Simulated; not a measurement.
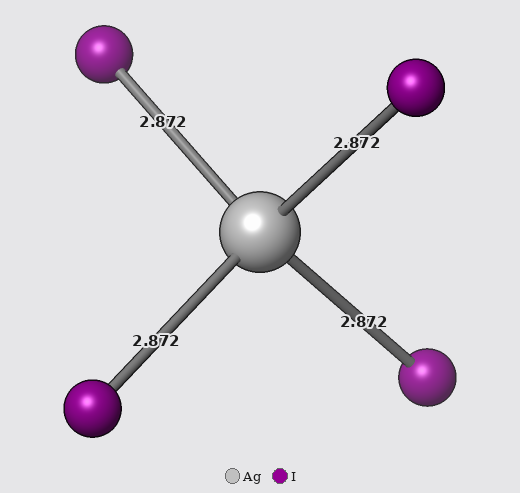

The surroundings of site Ag1 (at 0.000, 0.000, 0.000) in AgI in space group F-43m, with bond lengths in Å.

The cell is taken from the end point of a relaxation with the program, DFT, PBE, plane waves, PAW.

```yaml
crystal:
  lattice:
    - [6.63174, 0.00000, 0.00000]
    - [0.00000, 6.63174, 0.00000]
    - [0.00000, 0.00000, 6.63174]
  atoms:
    - { symbol: Ag, position: [0.00000, 0.00000, 0.00000] }
    - { symbol: I, position: [0.25000, 0.25000, 0.75000] }
    - { symbol: Ag, position: [0.00000, 0.50000, 0.50000] }
    - { symbol: I, position: [0.25000, 0.75000, 0.25000] }
    - { symbol: Ag, position: [0.50000, 0.00000, 0.50000] }
    - { symbol: I, position: [0.75000, 0.25000, 0.25000] }
    - { symbol: Ag, position: [0.50000, 0.50000, 0.00000] }
    - { symbol: I, position: [0.75000, 0.75000, 0.75000] }
```

Bond valence s = exp((R0 − d)/b), R0 fitted to published crystal structures with b = 0.37 Å; R0 in Å: Ag+–I 2.343.

**Calculate the bond-valence sum of Ag1 from the bonds drawn.**

4 × 0.239 = 0.96 v.u., against a formal valence of 1: a close match.

**And over the whole structure?**

| site | x, y, z | formal valence | bond-valence sum | difference |
| --- | --- | --- | --- | --- |
| Ag1 | 0.000, 0.000, 0.000 | +1 | 0.96 | -0.04 |
| I1 | 0.250, 0.250, 0.750 | −1 | 0.96 | -0.04 |

These sums include all anions within 5 Å. The global instability index (root mean square of the differences over all atoms) is 0.04 v.u.: little strain. Cells relaxed with PBE tend to have slightly long bonds, which would lower such sums; a cell held at other lengths needn't follow.

The PBE relaxation behind this (2 atoms in its input) took 9.6 s of wall time on 2 threads of AMD EPYC 7R43 (Zen 3). The command was `dft run input.yaml --threads 2 --pin off --max-ram 2211MiB --backend cpu --events-out ev --progress --plain --runs-dir out`. The host was shared, so the time is rough. The program was a development build.
